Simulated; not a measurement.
## Single-point calculation, with input and output: C₁₆HSi₁₆ (part 2 of 2)

Continued. System: C₁₆HSi₁₆ (slab, 33 atoms in the cell). Method: DFT PBE+D3(BJ), scalar-relativistic, plane waves, PAW, PAW set soft_1, spin-polarised; cutoff 420 eV, 5×3×1 k-mesh, Gaussian smearing of 0.05 eV, collinear spins. The structure derives from an entry of the Crystallography Open Database.

### Output, continued
```
--- Forces (eV/Å), atoms counted from 1 ---
  atom   1  Si     0.00010640    -2.71170089     1.88418299
  atom   2  Si     0.00011474    -2.71167275     1.88404958
  atom   3  Si    -0.00010640    -2.71170089     1.88418299
  atom   4  Si    -0.00011474    -2.71167275     1.88404958
  atom   5  C      0.00000000     1.76292090    -0.59272833
  atom   6  C      0.00000000     1.76273322    -0.59276210
  atom   7  C      0.00000000     1.76238616    -0.59250434
  atom   8  C      0.00000000     1.76299291    -0.59264558
  atom   9  Si     0.00000000     0.30882315    -1.11317868
  atom  10  Si     0.00000000     0.30900043    -1.11322383
  atom  11  Si     0.00000000     0.30874453    -1.11341684
  atom  12  Si     0.00000000     0.30891547    -1.11334112
  atom  13  C      0.00020783     0.63915167    -0.17363016
  atom  14  C     -0.00011693     0.63912521    -0.17306888
  atom  15  C     -0.00020783     0.63915167    -0.17363016
  atom  16  C      0.00011693     0.63912521    -0.17306888
  atom  17  Si    -0.00039908    -0.00063132    -0.00753895
  atom  18  Si     0.00014064    -0.00075607    -0.00608441
  atom  19  Si     0.00039908    -0.00063132    -0.00753895
  atom  20  Si    -0.00014064    -0.00075607    -0.00608441
  atom  21  C      0.00000000    -0.00152360    -0.00311830
  atom  22  C      0.00000000    -0.00250378    -0.00348163
  atom  23  C      0.00000000    -0.00151970    -0.00294049
  atom  24  C      0.00000000    -0.00299656    -0.00328733
  atom  25  Si     0.00000000    -0.00250428     0.00413959
  atom  26  Si     0.00000000    -0.00363273     0.00720441
  atom  27  Si     0.00000000    -0.00279970     0.00463922
  atom  28  Si     0.00000000    -0.00158468     0.01560349
  atom  29  C     -0.00068523     0.00509605     0.00462542
  atom  30  C      0.00011510     0.00644038     0.00279362
  atom  31  C      0.00068523     0.00509605     0.00462542
  atom  32  C     -0.00011510     0.00644038     0.00279362
  atom  33  H      0.00000000     0.00238941    -0.02554613
  max |Σ_I F_I| component: 7.04e-5 eV/Å
--- Band table (eV; the first three rows and the last of 12) ---
  k-point 0 ↑: bands = ["-16.4681", "-15.0350", "-14.7990", "-14.5922", "-13.6475", "-13.5675", "-13.3916", "-13.0783", "-13.0125", "-12.9055", "-12.3936", "-12.0591", "-11.7911", "-11.6477", "-11.5301", "-11.1250", "-9.9847", "-9.4790", "-8.9291", "-8.6154", "-8.5460", "-8.4617", "-8.2510", "-8.2497", "-8.1871", "-7.6199", "-7.5374", "-7.3099", "-6.1428", "-5.9231", "-5.7435", "-5.7115", "-5.4980", "-5.3888", "-5.3696", "-5.3060", "-5.1294", "-4.6715", "-4.6685", "-4.5976", "-4.5140", "-4.5045", "-3.8674", "-3.8185", "-3.7978", "-3.5686", "-3.3388", "-3.3205", "-3.3172", "-3.2751", "-3.2210", "-3.0949", "-2.9615", "-2.8405", "-2.2358", "-2.2052", "-2.0355", "-1.6953", "-1.6292", "-1.5088", "-1.3881", "-1.3181", "-1.2132", "-1.0998", "-1.0941", "-0.5004", "-0.3304", "-0.0829", "-0.0325", "0.3079", "0.7727", "0.8891", "1.2748", "1.9395", "2.0532", "2.1714", "3.0812", "3.1232", "3.6526", "3.7410", "3.9049", "3.9577", "3.9886", "4.1830", "4.5541", "4.6431", "4.6460", "4.7446", "4.7789", "4.8072", "4.8381", "5.1739", "5.2311", "5.2890", "5.3834", "5.4002", "5.5012", "5.5532"]
  k-point 1 ↑: bands = ["-16.2917", "-15.7706", "-14.4493", "-14.0627", "-13.7854", "-13.4547", "-13.2894", "-13.1838", "-13.0504", "-12.6997", "-12.6628", "-12.1693", "-11.9975", "-11.8640", "-11.4430", "-11.2432", "-9.5455", "-9.0779", "-8.7051", "-8.6769", "-8.4327", "-8.4026", "-8.3406", "-8.1489", "-8.1434", "-8.1321", "-7.9083", "-7.8792", "-6.3867", "-6.2699", "-5.4698", "-5.3944", "-5.3879", "-5.0261", "-4.9482", "-4.8698", "-4.8347", "-4.7086", "-4.6853", "-4.5035", "-4.4813", "-4.3748", "-4.0060", "-3.9168", "-3.9023", "-3.8158", "-3.7603", "-3.6004", "-3.4406", "-3.4104", "-3.2092", "-3.2063", "-3.0680", "-2.7207", "-2.3353", "-1.8765", "-1.8152", "-1.7575", "-1.5610", "-1.5207", "-1.4327", "-1.4095", "-1.1633", "-1.0890", "-1.0000", "-0.3917", "-0.1586", "-0.1355", "0.1432", "0.4179", "0.4299", "1.1074", "1.3841", "2.0333", "2.1777", "2.2422", "2.3651", "3.1364", "3.2974", "3.5248", "3.8387", "3.8405", "3.8593", "4.0074", "4.1018", "4.2468", "4.3821", "4.4174", "4.6209", "4.7846", "4.8459", "5.0007", "5.0750", "5.3112", "5.3324", "5.4629", "5.5666", "5.6440"]
  k-point 2 ↑: bands = ["-16.3382", "-14.9136", "-14.6818", "-14.4774", "-14.4670", "-13.5329", "-13.3622", "-13.2195", "-12.9605", "-12.7823", "-12.4098", "-12.2973", "-12.1007", "-11.5846", "-11.4637", "-11.2106", "-9.4290", "-8.9612", "-8.8407", "-8.7184", "-8.5135", "-8.1762", "-8.1455", "-8.1293", "-7.8051", "-7.5919", "-7.3780", "-6.4539", "-6.2913", "-6.0800", "-6.0408", "-5.8616", "-5.8509", "-5.6140", "-5.4941", "-5.1935", "-5.1314", "-4.7893", "-4.6127", "-4.4955", "-4.4131", "-4.2841", "-4.0878", "-4.0819", "-3.9697", "-3.8830", "-3.7633", "-3.5597", "-3.5259", "-3.4929", "-3.3160", "-3.2341", "-3.1361", "-3.0123", "-2.7265", "-2.3824", "-2.2074", "-1.9290", "-1.8603", "-1.5049", "-1.3660", "-1.2751", "-1.1813", "-1.0699", "-0.9664", "-0.5308", "-0.0764", "-0.0357", "0.3306", "0.3641", "0.8305", "1.3114", "1.4684", "1.8140", "2.2530", "2.6286", "3.4770", "3.6290", "3.7740", "3.8980", "4.0197", "4.1237", "4.2699", "4.3478", "4.4722", "4.6987", "4.8232", "4.8295", "4.9394", "5.0621", "5.0993", "5.1963", "5.2335", "5.3061", "5.3448", "5.4084", "5.4558", "5.4981"]
  k-point 5 ↓: bands = ["-15.7792", "-15.2717", "-15.1562", "-14.6728", "-13.9585", "-13.5953", "-13.3726", "-13.3684", "-13.0785", "-12.9091", "-12.3784", "-12.2327", "-12.1862", "-11.7931", "-11.7620", "-11.4272", "-8.7597", "-8.6768", "-8.3326", "-8.3290", "-8.0737", "-8.0020", "-7.9455", "-7.7737", "-7.2319", "-6.8791", "-6.7798", "-6.7746", "-6.4213", "-6.2185", "-6.0663", "-5.9505", "-5.7208", "-5.6264", "-5.5780", "-5.4756", "-5.4548", "-5.3189", "-5.0020", "-4.8454", "-4.6491", "-4.6169", "-4.3995", "-4.1213", "-4.1173", "-4.0427", "-3.8530", "-3.7749", "-3.7256", "-3.5919", "-3.5513", "-3.4627", "-3.3601", "-3.1424", "-3.0619", "-2.8022", "-1.8788", "-1.7666", "-1.5590", "-1.4979", "-1.2967", "-1.2448", "-1.0764", "-0.9994", "-0.0768", "-0.0201", "0.0905", "0.2173", "1.0027", "1.0687", "1.3009", "1.5473", "2.6279", "2.8097", "3.2321", "3.2461", "3.4267", "3.7146", "3.8401", "3.8851", "4.0166", "4.1081", "4.2616", "4.5749", "4.7184", "4.7684", "4.8037", "5.0527", "5.1391", "5.1830", "5.2456", "5.3091", "5.4191", "5.4488", "5.6305", "5.8107", "5.8486", "5.9577"]
--- Löwdin populations: 33 sites ---
  site symbol       q [e]    m [muB]
     0     Si      3.0397     0.0000
     1     Si      3.0397    -0.0003
     2     Si      3.0397     0.0000
     3     Si      3.0397    -0.0003
     4      C      4.8693     0.0001
     5      C      4.8693     0.0009
     6      C      4.8693     0.0004
     7      C      4.8693     0.0008
     8     Si      2.9917    -0.0000
     9     Si      2.9917    -0.0000
    10     Si      2.9917     0.0000
    11     Si      2.9916    -0.0001
    12      C      4.9126     0.0002
    13      C      4.9126     0.0002
    14      C      4.9126     0.0002
    15      C      4.9126     0.0002
    16     Si      2.9690     0.0004
    17     Si      2.9690    -0.0000
    18     Si      2.9690     0.0004
    19     Si      2.9690    -0.0000
    20      C      4.9456    -0.0000
    21      C      4.9455     0.0001
    22      C      4.9456     0.0000
    23      C      4.9447     0.0002
    24     Si      2.9013    -0.0000
    25     Si      2.9017     0.0000
    26     Si      2.9015    -0.0003
    27     Si      2.9059    -0.0029
    28      C      4.9343     0.0024
    29      C      4.9341     0.0001
    30      C      4.9343     0.0024
    31      C      4.9341     0.0001
    32      H      0.9967     0.9923
  spilling = 0.013531 (of n_electrons = 129.000000)
```

### File populations.tsv
```
# site	symbol	l	j	q_up	q_dn
# orbitals = lowdin
# n_electrons = 129.000000
# spilling = 0.013531
0	Si	0_3S	-	0.548017	0.547991
0	Si	1_3P	-	0.971847	0.971860
1	Si	0_3S	-	0.547985	0.548031
1	Si	1_3P	-	0.971743	0.971965
2	Si	0_3S	-	0.548017	0.547991
2	Si	1_3P	-	0.971847	0.971860
3	Si	0_3S	-	0.547985	0.548031
3	Si	1_3P	-	0.971743	0.971965
4	C	0_2S	-	0.624381	0.624364
4	C	1_2P	-	1.810341	1.810217
5	C	0_2S	-	0.624393	0.624345
5	C	1_2P	-	1.810704	1.809866
6	C	0_2S	-	0.624375	0.624363
6	C	1_2P	-	1.810469	1.810102
7	C	0_2S	-	0.624418	0.624325
7	C	1_2P	-	1.810628	1.809925
8	Si	0_3S	-	0.479054	0.479066
8	Si	1_3P	-	1.016766	1.016779
9	Si	0_3S	-	0.479065	0.479062
9	Si	1_3P	-	1.016742	1.016792
10	Si	0_3S	-	0.479057	0.479061
10	Si	1_3P	-	1.016775	1.016759
11	Si	0_3S	-	0.479031	0.479072
11	Si	1_3P	-	1.016705	1.016756
12	C	0_2S	-	0.593874	0.593789
12	C	1_2P	-	1.862505	1.862435
13	C	0_2S	-	0.593850	0.593812
13	C	1_2P	-	1.862552	1.862423
14	C	0_2S	-	0.593874	0.593789
14	C	1_2P	-	1.862505	1.862435
15	C	0_2S	-	0.593850	0.593812
15	C	1_2P	-	1.862552	1.862423
16	Si	0_3S	-	0.469509	0.469509
16	Si	1_3P	-	1.015206	1.014784
17	Si	0_3S	-	0.469518	0.469524
17	Si	1_3P	-	1.014974	1.014983
18	Si	0_3S	-	0.469509	0.469509
18	Si	1_3P	-	1.015206	1.014784
19	Si	0_3S	-	0.469518	0.469524
19	Si	1_3P	-	1.014974	1.014983
20	C	0_2S	-	0.582525	0.582565
20	C	1_2P	-	1.890245	1.890252
21	C	0_2S	-	0.582545	0.582523
21	C	1_2P	-	1.890282	1.890175
22	C	0_2S	-	0.582584	0.582529
22	C	1_2P	-	1.890215	1.890227
23	C	0_2S	-	0.582394	0.582412
23	C	1_2P	-	1.890044	1.889853
24	Si	0_3S	-	0.496245	0.496244
24	Si	1_3P	-	0.954413	0.954415
25	Si	0_3S	-	0.496204	0.496241
25	Si	1_3P	-	0.954663	0.954615
26	Si	0_3S	-	0.496236	0.496255
26	Si	1_3P	-	0.954354	0.954647
27	Si	0_3S	-	0.496077	0.496316
27	Si	1_3P	-	0.955416	0.958082
28	C	0_2S	-	0.602340	0.601329
28	C	1_2P	-	1.866009	1.864623
29	C	0_2S	-	0.601953	0.601945
29	C	1_2P	-	1.865130	1.865084
30	C	0_2S	-	0.602340	0.601329
30	C	1_2P	-	1.866009	1.864623
31	C	0_2S	-	0.601953	0.601945
31	C	1_2P	-	1.865130	1.865084
32	H	0_1S	-	0.994490	0.002204
```

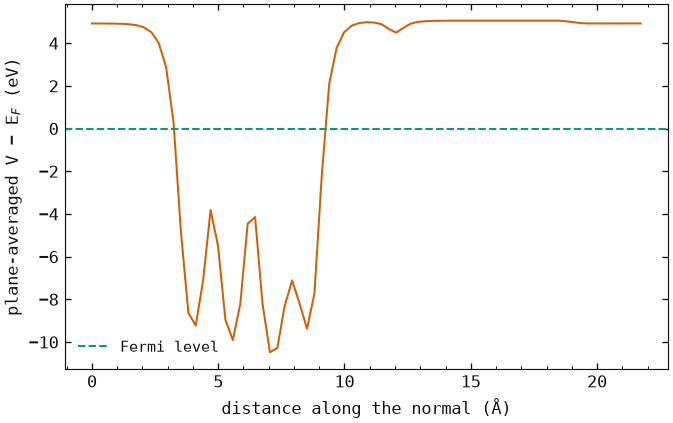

*Plane average of the electrostatic potential energy of an electron across the cell, from the Fermi level.*

The vacuum level lies 5.05 eV above the Fermi level on the upper side and 4.92 eV on the lower.

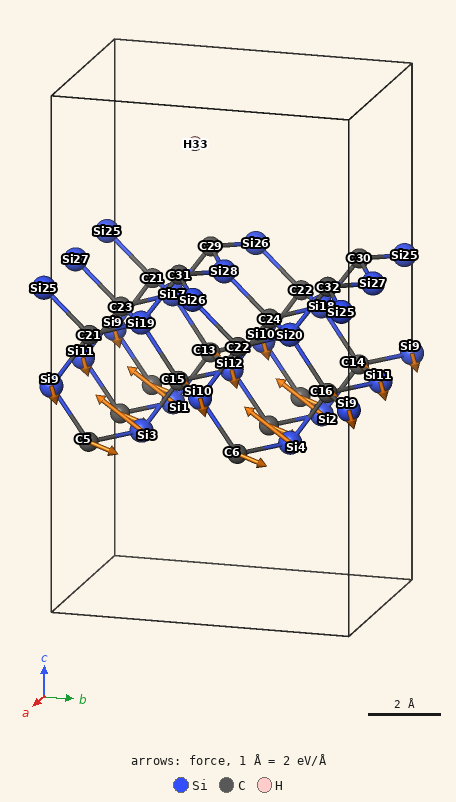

*Forces on the atoms as orange arrows (ball-and-stick view of the cell of the calculation, with the vacuum cut short, seen slightly off an axis; atoms are numbered from 1 in the order of the input); the smallest are left out.*

The largest act on Si1, Si2, Si3, Si4 (3.30 eV/Å); C5, C6, C7, C8 (1.86 eV/Å); Si9, Si10, Si11, Si12 (1.16 eV/Å). The geometry is not a stationary point of this energy.

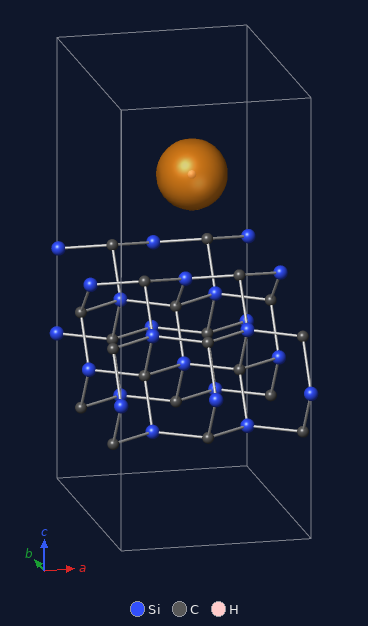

*Isosurfaces of the spin density (up minus down) at +0.03 (orange) and −0.03 e/Å³ (purple), seen slightly off an axis. Sticks mark near contacts.*

The largest spin moments sit on H: +0.9 μB in one cell of 33 atoms: a single local moment. The cell of the calculation (33 atoms) carries 1.0 μB net. Only one sign reaches the isovalue. The plotted fields are those of the smooth pseudo-waves, so they aren't physical inside the PAW spheres.

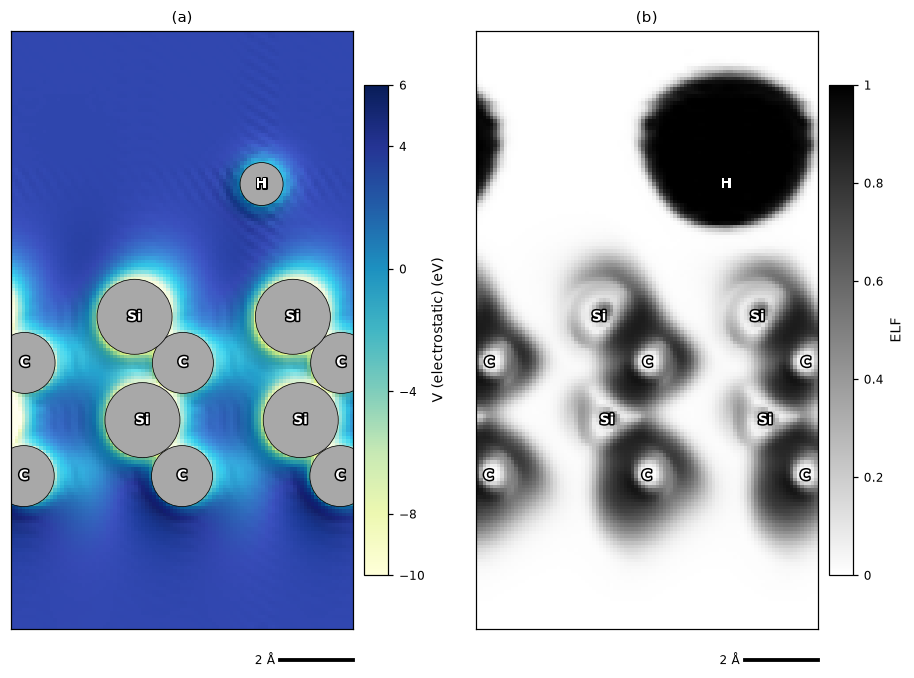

*(a) electrostatic potential (local pseudopotential plus Hartree) felt by an electron; (b) ELF on the (100) plane of the calculation cell, a cut from vacuum to vacuum. Grey discs, where drawn, cover atomic cores.*

Si–C (1.88 Å): the ELF peaks at about 0.90 between the atoms, which marks a shared electron pair. Si–C (1.93 Å): the ELF peaks at about 0.90 between the atoms (localised, shared-pair bonding).

### Summary

| quantity | value |
| --- | --- |
| outcome | converged |
| electrons treated | 129 |
| free energy | −14193.1626 eV |
| vacuum level above the Fermi level, top face | 5.05 eV |
| vacuum level above the Fermi level, bottom face | 4.92 eV |
| Fermi energy | −0.706 eV |
| gap on the k-point mesh | 0.34 eV |
| net moment of the cell | 1.00 μB |
| integrated absolute moment | 1.02 μB |
| vacuum level above the Fermi level (upper face) | 5.05 eV |
| largest force (length of the vector) | 3.302 eV/Å |
| wall time | 88 s (CPU time 5.5 min) |
| peak memory | 2.9 GiB |

### Notes

The program warns: no lower state was ruled out; the exchange-correlation potential is rough where the density is thin.

Hardware: 4 threads of Arm Neoverse V1. The host was shared, and the program was a development build.
